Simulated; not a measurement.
System: MgO, space group P6_3/mmc (No. 194).

The given structure:
```yaml
crystal:
  lattice:
    - [3.48638, 0.00000, 0.00000]
    - [-1.74319, 3.01929, 0.00000]
    - [0.00000, 0.00000, 4.17804]
  atoms:
    - { symbol: Mg, position: [0.66667, 0.33333, 0.75000] }
    - { symbol: Mg, position: [0.33333, 0.66667, 0.25000] }
    - { symbol: O, position: [0.66667, 0.33333, 0.25000] }
    - { symbol: O, position: [0.33333, 0.66667, 0.75000] }
```

Computed with an electronic-structure code: one atom of a crystal moved over a plane, all else fixed, by plane-wave density functional theory with PAW datasets, free energies less that of the undisturbed cell. Level: PBE, no spin polarisation.

```tsv
setting	value
wave cutoff	420 eV
k mesh	6×6×6
occupations	Gaussian
smearing width	0.05 eV
k shift	(0, 0, 0) (mesh steps)
start	as given
moved atom	3
direction 1	(1, 0, 0) (Cartesian unit vector)
direction 2	(0, 0, 1) (Cartesian unit vector)
```

Describe the result: the map of the energy change over displacement d2 and displacement d1. The grid: displacement d2 −0.45, −0.225, 0, 0.225, 0.45 Å; displacement d1 −0.45, −0.225, 0, 0.225, 0.45 Å.

At the origin the energy is lower than all eight neighbouring grid points, so a minimum lies at or close to the given structure. The energy change is least, 0.00 eV/cell, at displacement d2 of 0 Å and displacement d1 of 0 Å, and largest, 2.39 eV/cell, at displacement d2 of −0.45 Å and displacement d1 of −0.45 Å (and at equivalent points).

Energy change (eV/cell); rows displacement d1 (Å), columns displacement d2 (Å):
```tsv
	-0.45	-0.225	0	0.225	0.45
-0.45	2.39	1.53	1.34	1.53	2.39
-0.225	1.78	0.58	0.29	0.58	1.78
0	1.63	0.32	0.00	0.32	1.63
0.225	1.78	0.58	0.29	0.58	1.78
0.45	2.39	1.53	1.34	1.53	2.39
```

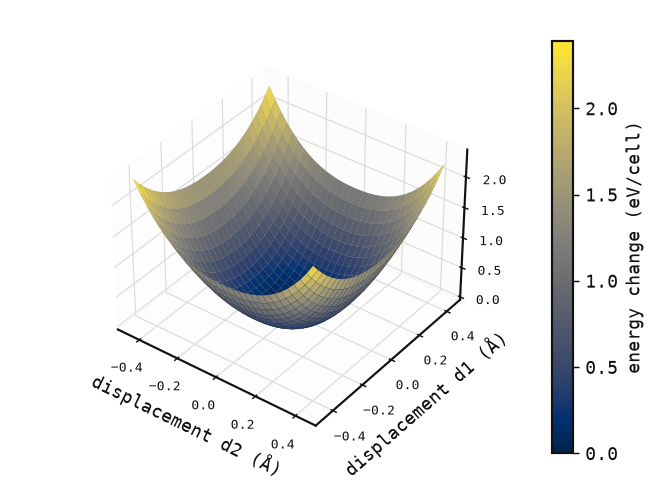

Caveats: reference crystal is not relaxed.

Cost: 9 of the runs behind this (PBE single point; inputs of 4 atoms) took 3.4 to 16 s of wall time each (median 9.2 s), on one thread of Intel Xeon at 2.5 GHz (Skylake/Cascade Lake). Launch command: `dft run input.yaml --threads 1 --pin off --max-ram 2560MiB --backend cpu --events-out ev --progress --plain --runs-dir out`. The hosts were shared, so the times are rough. The program was a development build.
